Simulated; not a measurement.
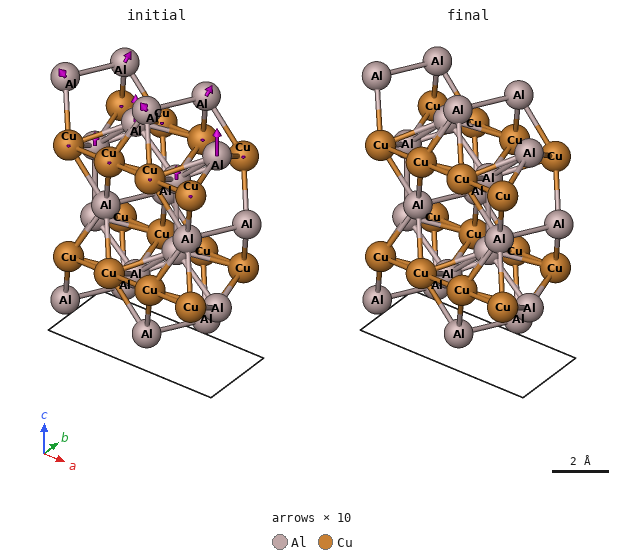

The structure of a slab of composition Al₅Cu₂ (cut from the I4/mcm phase) before (left) and after (right) a constrained relaxation, at one scale. The purple arrows give the displacements, magnified 10 times.

Style: ball-and-stick. Shown: the 2 × 1 repeat of the cell, outlined in the plane, without the vacuum, slightly off an axis.

Case: clean slab, lower half held. The slab is the (1 1 0) face of Al2Cu. 6 atoms are held fixed.

Level of theory: DFT PBEsol, scalar-relativistic, plane waves, PAW. Set-up: plane-wave cutoff 420 eV; k-point mesh 7 × 7 × 1; occupations gaussian; smearing width 0.1 eV; no spin polarisation; dipole correction; atoms relaxed in a fixed cell; force threshold 0.03 eV/Å; at most 70 steps.

**What changed between the two?**

The largest move is that of an Al atom, 0.11 Å along the normal (+c). By element the largest moves are Al 0.11 Å, Cu 0.01 Å. The lattice vectors keep their values. Some distances before and after: Al–Al 2.701 → 2.760 Å, Al–Cu 2.557 → 2.594 Å, Al–Al 2.862 → 2.830 Å, Al–Al 2.862 → 2.890 Å. Bond angles that change, for instance: Cu–Al–Cu 145.0° → 140.1°, Cu–Al–Cu 111.9° → 109.5°, Al–Al–Cu 103.7° → 101.6°. The energy falls by 19.6 meV per cell of the calculation in 2 accepted moves (3 points after the start). Largest force component left free by the constraints: 0.15 eV/Å at the start, 0.029 eV/Å at the end. 1 step only repeated the SCF at the same geometry. Cost: 2.2 min on 2 threads of Arm Neoverse V2, with other jobs on the host, peak memory 0.99 GiB.
